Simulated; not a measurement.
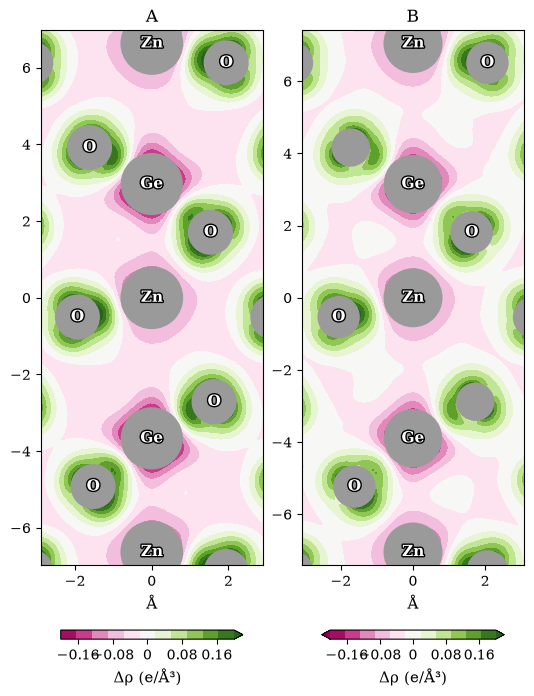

ZnGeO3: deformation density on the (100) plane of the conventional cell at two volumes, with the same fractional coordinates and one colour scale. Grey discs cover the cores.

Space group R3c. The cell comes from a database of computed structures, not from a measurement.

Level of theory: DFT PBE, scalar-relativistic, plane waves, PAW.

How do the two volumes compare, and how does the bonding charge respond?

B is the larger cell: B has 120 % of the volume of A. The pressure is 0 GPa in A and −23 GPa in B. Bader charges in A: Zn +1.31, Ge +2.38 and O −1.23 e; in B: Zn +1.29, Ge +2.16 and O −1.15 e. The rearranged charge is 0.28 e an atom in A and 0.28 e in B.

Cost: of two timed runs behind this (inputs of 10 atoms), the shorter took 80 s of wall time and the longer 84 s, on 2 threads of Arm Neoverse N1. The hosts were shared, so the times are rough. The program was a development build.
